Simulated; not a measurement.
Single-point calculation of Ti

Ti (slab, 6 atoms in the cell), computed with DFT PBE, scalar-relativistic, plane waves, PAW, no spin polarisation.

The structure derives from an entry of the Crystallography Open Database. It belongs to a series of runs on one base structure; here: (1 0 0) slab cut from the bulk. Figures and captions count atoms from 1; the log counts them from 0 in places.

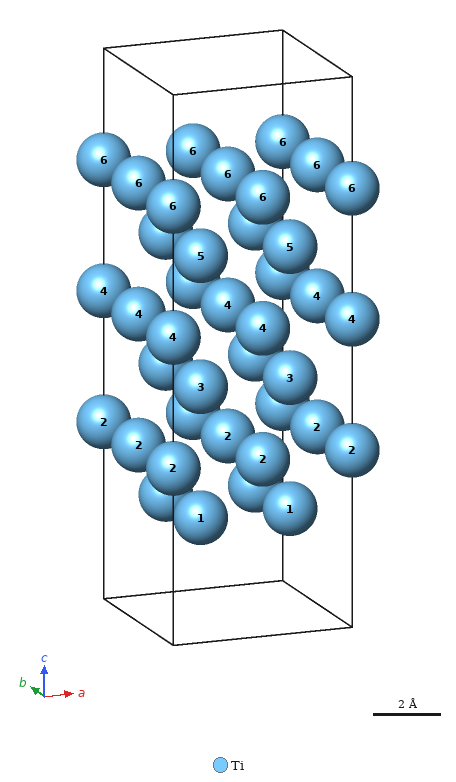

The structure as given in the input (spheres-only view of the 2 × 2 repeat of the cell, with the vacuum cut short, seen slightly off an axis; atoms are numbered from 1 in the order of the input). An atom can appear more than once, as a periodic image.

**Input file**
```yaml
crystal:
  lattice:
    - [2.9076478655, 0.0, 0.0]
    - [0.0, 2.9076478655, 0.0]
    - [0.0, 0.0, 25.2800876149]
  atoms:
    - { symbol: Ti, position: [0.5, 0.5, 0.296676187] }
    - { symbol: Ti, position: [0.0, 0.0, 0.3780057122] }
    - { symbol: Ti, position: [0.5, 0.5, 0.4593352374] }
    - { symbol: Ti, position: [0.0, 0.0, 0.5406647626] }
    - { symbol: Ti, position: [0.5, 0.5, 0.6219942878] }
    - { symbol: Ti, position: [0.0, 0.0, 0.703323813] }
basis:
  ecutwfc: 420
kpoints:
  mp_grid: { grid: [12, 12, 1] }
hamiltonian:
  xc: pbe
scf:
  occupations: { method: gaussian, width: 0.1 }
output:
  forces: true
  stress: true
  eigenvalues: true
  write_density: true
  write_potential: true
  elf: true
  volumetric_format: npy
efield:
  axis: 3
  dipole_correction: true
  ramp_width: 0.04
```

Run as:
```bash
dft run input.yaml --threads 1 --pin off --max-ram 2560MiB --backend cpu --events-out ev --progress --plain --runs-dir out
```

**Log**
```
Engine: dft, x86_64-unknown-linux-gnu
Pseudopotentials: kind: paw
Pseudopotential: Ti, paw, valence charge 12, recommended cutoff 420 eV (normal), Ti.paw
Functional definition: PBE
  parameter kappa = 0.804
  parameter beta = 0.06672455060314922
  exchange = pbe_x(kappa = kappa, mu = beta*pi^2/3)
  correlation = pbe_c(beta = beta)
Crystal: 6 atoms, lattice volume = 213.728 Å³
Basis set: ecut = 420 eV, 4145 PW (Γ), exchange–correlation on 40×40×360 points (8 copies of the dense FFT grid, shifted against one another)
Bands: 44, of which v1, the nominal top of the filled ones, is band 36 counted from 1 (35 counted from 0)
Symmetry: 8 space group operations
k-points: 28 of 144
Non-local potential: Ti, projectors of the file, l = 0: 3, l = 1: 2, l = 2: 3, l = 3: 1
PAW form: soft (Blöchl's): semilocal exchange-correlation on the pseudo side does not see the compensation charge
PAW one-centre angular grid: Ti, 590 points (default); XC on 64 Gauss nodes
Initial density: superposition of atomic densities (neutral atoms: chi_scale 0, normalization atom), corrected by the library's trained network
Initial wavefunctions: pseudopotential atomic-orbital guess
Functional: x = pbe(κ = 0.804, μ = 0.2195149727645171), c = pbe(β = 0.06672455060314922)
SCF iter   1: F=—  HF=-14995.840709 eV  |F-HF|=—  |Δ(HF+E_count)|=         —  Δρ=4.11e-3  dr2=2.01e-1  ethr=1.77e-3  p=0.000 e·Å  D=1.25e-13 V/Å  ΔV_dip=-0.00 eV  dr2_dipole=2.54e-6  V_vac-E_F(+/−)=3.72/3.72 eV  ⟨swp⟩=8.7  Hψ=5568  notcnv=0
efield: sawtooth ramp at fractional position 0.9800 (placed from the atoms, in the widest stretch of the axis that holds none; the zero of the levels goes with the place), width 0.0400; the density the first Hamiltonian is built on has a dipole p = 0.000 e·Å; the dipole correction subtracts the counter field D = 1.25e-13 V/Å, which shifts the + side's vacuum level by -0.00 eV against the − side's; the planar-averaged density in the ramp window peaks in size at 1.1e-4 e/Å³
preconditioner: auto → LDOS  [metal: Δε(μ)=0.005 eV  Ē_g=2.241 eV  σ=0.100 eV  W_gap=0.03  n_scr=38 (ndim 8)  ℏωp=12.4 eV  f_vac=0.443  D(μ)=15.78/eV (n_scr^D=188)  β→1.0]
SCF iter   2: F=—  HF=-14995.833254 eV  |F-HF|=—  |Δ(HF+E_count)|=   7.45e-3  Δρ=1.53e-3  dr2=1.95e-2  ethr=2.79e-4  p=-0.000 e·Å  D=-3.17e-7 V/Å  ΔV_dip=0.00 eV  dr2_dipole=1.63e-6  V_vac-E_F(+/−)=3.91/3.91 eV  ⟨swp⟩=2.0  Hψ=1808  notcnv=0  defer=11
SCF iter   3: F=—  HF=-14995.837060 eV  |F-HF|=—  |Δ(HF+E_count)|=   3.81e-3  Δρ=7.60e-4  dr2=5.53e-3  ethr=2.71e-5  p=0.000 e·Å  D=3.59e-6 V/Å  ΔV_dip=-0.00 eV  dr2_dipole=1.54e-7  V_vac-E_F(+/−)=3.95/3.95 eV  ⟨swp⟩=2.2  Hψ=1574  notcnv=0  defer=11
SCF iter   4: F=—  HF=-14995.836224 eV  |F-HF|=—  |Δ(HF+E_count)|=   8.36e-4  Δρ=2.77e-4  dr2=7.61e-4  ethr=7.69e-6  p=0.000 e·Å  D=2.20e-6 V/Å  ΔV_dip=-0.00 eV  dr2_dipole=6.71e-9  V_vac-E_F(+/−)=3.98/3.98 eV  ⟨swp⟩=2.0  Hψ=1454  notcnv=0  defer=11
SCF iter   5: F=—  HF=-14995.836460 eV  |F-HF|=—  |Δ(HF+E_count)|=   2.36e-4  Δρ=1.76e-4  dr2=2.96e-4  ethr=1.06e-6  p=0.000 e·Å  D=1.89e-6 V/Å  ΔV_dip=-0.00 eV  dr2_dipole=7.22e-9  V_vac-E_F(+/−)=4.00/4.00 eV  ⟨swp⟩=2.0  Hψ=1443  notcnv=0  defer=11
SCF iter   6: F=—  HF=-14995.836506 eV  |F-HF|=—  |Δ(HF+E_count)|=   4.62e-5  Δρ=8.88e-5  dr2=5.77e-5  ethr=4.12e-7  p=0.000 e·Å  D=1.36e-6 V/Å  ΔV_dip=-0.00 eV  dr2_dipole=8.21e-9  V_vac-E_F(+/−)=4.00/4.00 eV  ⟨swp⟩=1.5  Hψ=1226  notcnv=0  defer=11
SCF iter   7: F=—  HF=-14995.836499 eV  |F-HF|=—  |Δ(HF+E_count)|=   6.91e-6  Δρ=4.30e-5  dr2=9.77e-6  ethr=8.01e-8  p=0.000 e·Å  D=5.69e-7 V/Å  ΔV_dip=-0.00 eV  dr2_dipole=3.19e-10  V_vac-E_F(+/−)=4.01/4.01 eV  ⟨swp⟩=2.4  Hψ=1609  notcnv=0  defer=4
SCF iter   8: F=—  HF=-14995.836501 eV  |F-HF|=—  |Δ(HF+E_count)|=   1.96e-6  Δρ=1.08e-5  dr2=8.13e-7  ethr=1.36e-8  p=0.000 e·Å  D=3.85e-7 V/Å  ΔV_dip=-0.00 eV  dr2_dipole=2.06e-10  V_vac-E_F(+/−)=4.01/4.01 eV  ⟨swp⟩=2.6  Hψ=1573  notcnv=0  defer=4
SCF iter   9: F=—  HF=-14995.836501 eV  |F-HF|=—  |Δ(HF+E_count)|=   4.93e-7  Δρ=5.26e-6  dr2=1.14e-7  ethr=1.13e-9  p=0.000 e·Å  D=2.23e-7 V/Å  ΔV_dip=-0.00 eV  dr2_dipole=3.13e-11  V_vac-E_F(+/−)=4.01/4.01 eV  ⟨swp⟩=2.1  Hψ=1525  notcnv=0  defer=4
SCF iter  10: F=-14995.836502 eV  HF=-14995.836502 eV  |F-HF|=1.59e-8  |Δ(HF+E_count)|=   1.30e-7  Δρ=1.80e-6  dr2=5.64e-9  ethr=1.39e-10  p=0.000 e·Å  D=1.41e-7 V/Å  ΔV_dip=-0.00 eV  dr2_dipole=2.63e-12  V_vac-E_F(+/−)=4.01/4.01 eV  ⟨swp⟩=17.5  Hψ=8630  notcnv=0
SCF 1 converged in 10 iterations: F = -14995.836502 eV  dr2 = 5.64e-9
  greatest PAW one-centre occupation: 0.999 electrons in one spin orbital (limit 2), on the Ti atom at site 1 (counted from 0), in its partial waves of l = 0
```

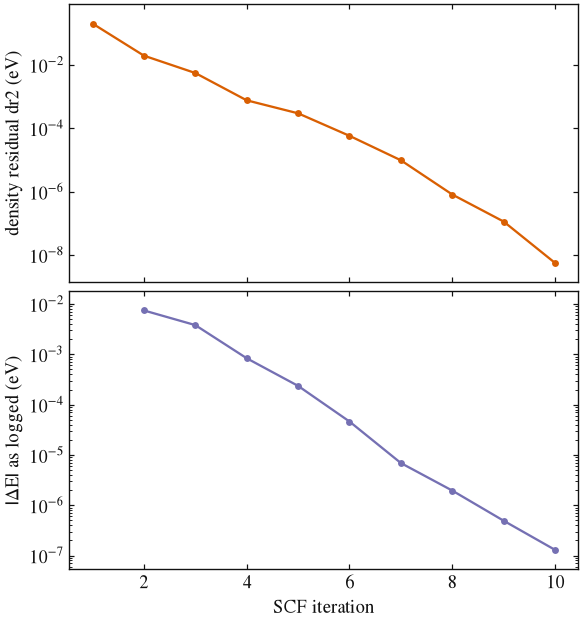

Convergence of the self-consistent field: density residual dr2 and size of the energy change against the SCF iteration. The residual falls at every step.

```
WARN: The output density's exchange-correlation potential varies sharply where the density is thin. Do not read a vacuum level from v_tot or v_xc, or from such a field of the output density. On a cell that repeats whose density bears no net charge and no dipole along the vacuum's axis use v_es (v_loc + v_h of the components); under efield.dipole_correction with no amplitude use v_es + v_field, which holds any external_charges[].barrier, or the levels of the report's work_function block, which leave it out; under a non-zero efield.amplitude the vacuum is tilted and has no level; on a cell that repeats and bears such a dipole with no correction it is tilted too, and efield.dipole_correction with no amplitude gives each side of its ramp a level where efield: is served; in a cell that repeats whose density bears a net charge (total_charge, or a fill off its count) it is curved and has none; of a slab under crystal.periodic whose density bears no net charge use v_es, which has a level on each side, short of where the two are joined; of another it falls or rises all the way out and has none; of a slab beside external_charges read slab_vacuum_level instead, which it has where they leave it neutral. The grid or the basis barely resolves most such structure, and the values can differ between equally converged runs; as a rule a tighter scf.convergence.dr2_threshold does not remove it. Where the density itself ripples (under the LDA too) a higher basis.ecutwfc lessens it. The files hold the spikes' plane waves up to the density's cutoff. Files: v_tot_of_output_density and the like, and their columns of v_z.tsv (output.write_potential); v_xc_of_output_density and the like, and their columns of v_comp_z.tsv (output.write_potential_components). Measured: with its Gaussian average of σ = 0.25 Å subtracted twice, the exchange-correlation potential is over 0.1 eV at 1142 of the grid points where the equally averaged density (valence and model cores) is under 1e-3 e/Å³, and 0.546 eV at the most among them, at an averaged density of 3.1e-7 e/Å³. The input density's (outcome.potential() and, of a run that writes arrays, v_tot and v_xc) is over 0.1 eV, so measured, at 44 points of its own thin density, 0.151 eV at the most. See output.write_potential in the manual, Limitations
SCF converged after 10 iterations
Free energy (F): -14995.836502 eV
Harris-Foulkes:  -14995.836502 eV  (|F-HF|=1.59e-8)
Internal energy: -14995.755377 eV  (E = F + TS)
E sigma→0 (E₀):  -14995.795939 eV
Entropy (-TS):   -0.081125 eV (-13.521 meV/atom)
Fermi energy:    4.556565 eV
Dipole field:    D = 0.000002 V/Å  (p = 0.000003 e·Å, saw-weighted, corrected)
Work function:   Φ+ = 4.0145 eV   Φ− = 4.0146 eV
Levels:          The Fermi level and band energies are counted from a zero that moves with the ramp; work functions are not
--- Per-component energies (eV) ---
  E_band       = -1571.711085
  E_kinetic    = 1629.009766
  E_local      = -67206.551510  (includes V_loc(G=0)·N_el)
  E_nonlocal   = 50.992066
  E_hartree    = 32853.816886
  E_xc         = -581.087295
  E_vxc        = -726.582584  (∫ρ·V_xc dr)
  E_paw        = -6286.081481  (= ΣΔE_a)
  E_vpaw       = -1026.218583  (= ΣTr[D̂ρ^β])
  E_aug_tail   = 0.000652  (compensation charges beyond the density's cutoff)
  E_efield     = 0.000000  (sawtooth field / dipole correction)
  E_vefield    = 0.000000  (∫n·V_field dr)
  E_ewald      = 24544.145539
  E_smearing   = -0.081125  (= −TS)
  E_closure    = 0.000000  (closes the sum)
  Σ components = -14995.836502   (vs F -14995.836502, Δ=0.00e0)
--- Forces (eV/Å), atoms counted from 1 ---
  atom   1  Ti     0.00000000     0.00000000     0.64568425
  atom   2  Ti     0.00000000     0.00000000    -0.72463556
  atom   3  Ti     0.00000000     0.00000000    -0.02986005
  atom   4  Ti    -0.00000000     0.00000000     0.02986030
  atom   5  Ti     0.00000000     0.00000000     0.72463403
  atom   6  Ti    -0.00000000     0.00000000    -0.64568435
  max |Σ_I F_I| component: 1.38e-6 eV/Å
--- Stress (GPa, compression-positive) ---
       -2.382174       0.000000       0.000000
        0.000000      -2.382174       0.000000
        0.000000       0.000000      -1.579040
  P = ⅓ Tr σ = -2.1145 GPa (-21.145 kbar)
--- Band table (eV; the first three rows and the last of 28) ---
  k-point 0: bands = ["-52.3197", "-52.3197", "-52.0931", "-52.0627", "-52.0108", "-51.9599", "-28.7283", "-28.7229", "-28.5228", "-28.3597", "-28.3597", "-28.3593", "-28.3593", "-28.3445", "-28.1919", "-28.1919", "-28.1594", "-28.1478", "-28.1478", "-28.0754", "-28.0754", "-28.0313", "-28.0022", "-28.0022", "-1.2618", "-0.5914", "0.3381", "1.2821", "1.8970", "2.0202", "2.9542", "3.2373", "3.6875", "4.2405", "4.5518", "4.5562", "4.8133", "5.2702", "5.5311", "5.5311", "5.8043", "5.8043", "5.9270", "6.0294"]
  k-point 1: bands = ["-52.3166", "-52.3166", "-52.0884", "-52.0595", "-52.0091", "-51.9594", "-28.7228", "-28.7191", "-28.5230", "-28.4014", "-28.3818", "-28.3566", "-28.3563", "-28.3377", "-28.2095", "-28.1988", "-28.1873", "-28.1454", "-28.1357", "-28.0999", "-28.0749", "-28.0263", "-28.0196", "-28.0034", "-1.1153", "-0.4527", "0.4673", "1.4038", "2.0153", "2.1322", "3.0241", "3.2982", "3.7343", "4.2666", "4.5630", "4.5696", "4.8293", "5.2981", "5.4729", "5.5701", "5.6938", "5.7781", "5.8095", "5.8786"]
  k-point 2: bands = ["-52.3081", "-52.3081", "-52.0751", "-52.0505", "-52.0043", "-51.9584", "-28.7100", "-28.7098", "-28.5314", "-28.4780", "-28.4371", "-28.3654", "-28.3481", "-28.3479", "-28.2600", "-28.2569", "-28.1741", "-28.1656", "-28.1387", "-28.1353", "-28.0736", "-28.0481", "-28.0314", "-28.0072", "-0.6915", "-0.0566", "0.8262", "1.7283", "2.3297", "2.4417", "3.2074", "3.4616", "3.8658", "4.3155", "4.5535", "4.5656", "4.8385", "5.3351", "5.3358", "5.4282", "5.5245", "5.6755", "5.7372", "5.8070"]
  k-point 27: bands = ["-52.2339", "-52.2339", "-51.9678", "-51.9678", "-51.9386", "-51.9386", "-28.6950", "-28.6950", "-28.6912", "-28.6912", "-28.5896", "-28.5896", "-28.5487", "-28.5487", "-28.4604", "-28.4604", "-28.3521", "-28.3521", "-28.2497", "-28.2497", "-28.2280", "-28.2280", "-28.2044", "-28.2044", "2.1648", "2.1648", "2.5936", "2.5936", "2.9787", "2.9787", "3.0359", "3.0359", "3.3495", "3.3495", "3.9442", "3.9442", "4.7593", "4.7593", "5.8306", "5.8306", "6.5805", "6.5805", "7.2461", "7.2461"]
```

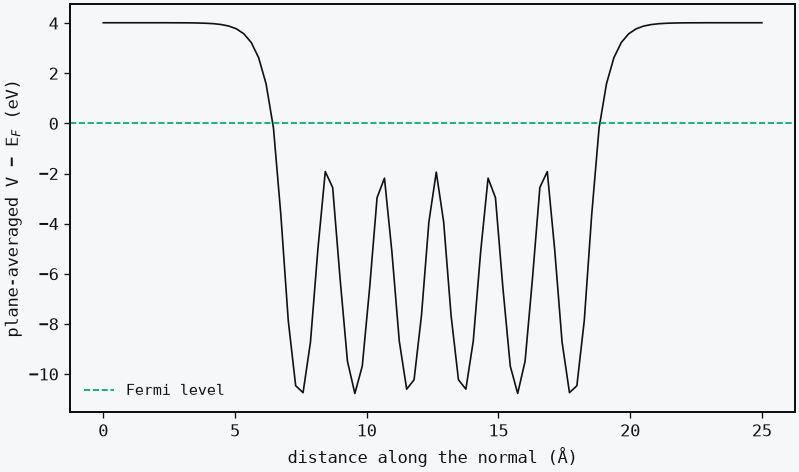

Plane average of the electrostatic potential energy of an electron across the cell, from the Fermi level. The vacuum level lies 4.01 eV above the Fermi level.

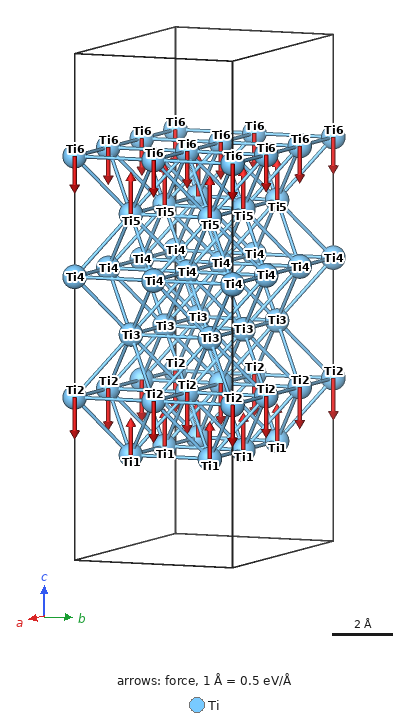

Forces on the atoms as red arrows (ball-and-stick view of the 3 × 2 repeat of the cell, with the vacuum cut short, seen slightly off an axis; atoms are numbered from 1 in the order of the input); the smallest are left out. The largest act on Ti2, Ti5 (0.72 eV/Å); Ti1, Ti6 (0.65 eV/Å). The geometry is not a stationary point of this energy.

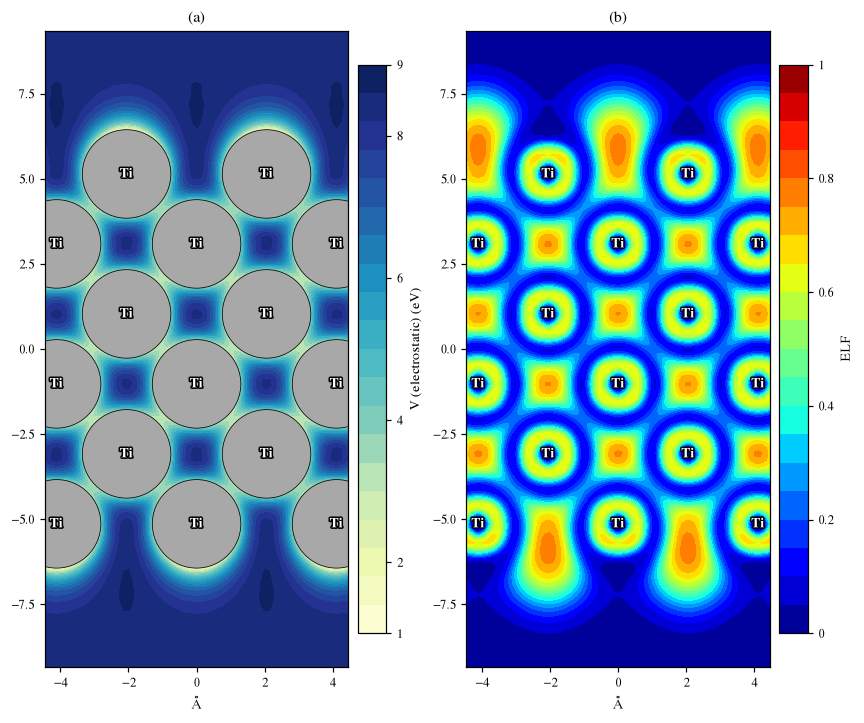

(a) electrostatic potential (local pseudopotential plus Hartree) felt by an electron; (b) ELF on the (11̄0) plane of the calculation cell, a cut from vacuum to vacuum. Grey discs, where drawn, cover atomic cores. Ti–Ti (2.91 Å): the ELF is about 0.25 at the midpoint; no shared electron pair. The strong features right at Ti lie inside the PAW spheres (semicore, d or f shells) and say nothing about bonding. The plotted fields are those of the smooth pseudo-waves, so they aren't physical inside the PAW spheres.

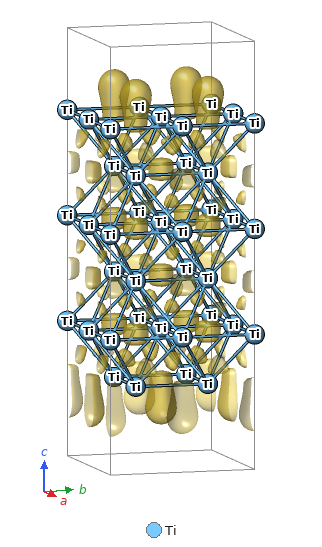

Isosurface of the ELF at 0.6 (yellow), seen slightly off an axis. Only the valence region is drawn (cores and ρ < 0.01 e/Å³ removed). Sticks mark near contacts. Profiles from the grid: Ti–Ti (2.91 Å): the ELF is about 0.25 at the midpoint; no localised pair between them.

**Summary**

```json
{"quantity": "outcome", "value": "converged"}
{"quantity": "electrons treated", "value": "72"}
{"quantity": "free energy", "value": "−14995.8365 eV"}
{"quantity": "work function, top face", "value": "4.01 eV"}
{"quantity": "work function, bottom face", "value": "4.01 eV"}
{"quantity": "Fermi energy", "value": "4.557 eV"}
{"quantity": "gap on the k-point mesh", "value": "none (metallic)"}
{"quantity": "work function (upper face)", "value": "4.01 eV"}
{"quantity": "largest force (length of the vector)", "value": "0.725 eV/Å"}
{"quantity": "hardware", "value": "1 thread of AMD EPYC (Zen 3), 32 GiB of memory available, shared host"}
{"quantity": "wall time", "value": "47 s"}
{"quantity": "peak memory", "value": "0.54 GiB"}
```

The program warns: the exchange-correlation potential is rough where the density is thin.
